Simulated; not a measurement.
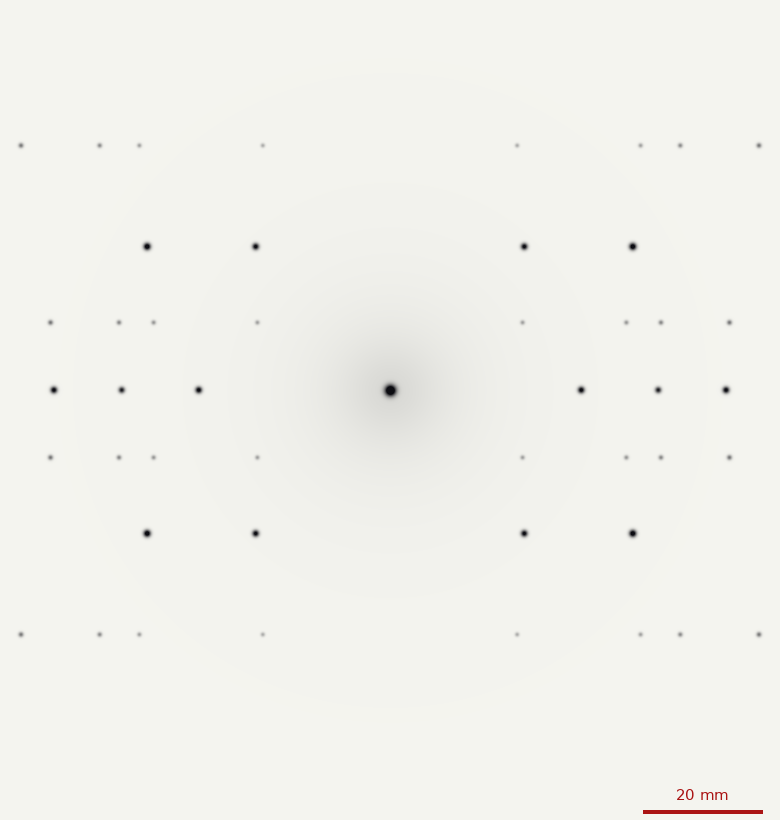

Simulated X-ray rotation photograph: Cu Kα radiation (λ = 1.5418 Å), cylindrical film of radius 57.3 mm unrolled, rotation axis vertical and normal to the beam, kinematic intensities without Lorentz or polarisation factors, the film spanning ±63° about the beam; spots down to d = 1.38 Å.

> What lattice repeat along the rotation axis do the layer lines give?

The first layer line lies 11.4 mm from the equator, so tan ν = 0.199, sin ν = 0.195 and the period is λ/sin ν = 7.91 Å. Further lines follow at 24.3, 41.3 mm.

The crystal is Se, space group Pbam (No. 55), a = 4.00 Å, b = 7.91 Å, c = 2.77 Å. Structure: the end point of a relaxation with the program, DFT PBEsol, scalar-relativistic, plane waves, PAW.

> About which axis was it rotated?

About [010], whose length in the conventional cell is 7.912 Å.

Run time: the PBEsol cell relaxation behind this (4 atoms in its input) took 2.9 min (wall time) on one thread (processor not recorded). The program was a development build.
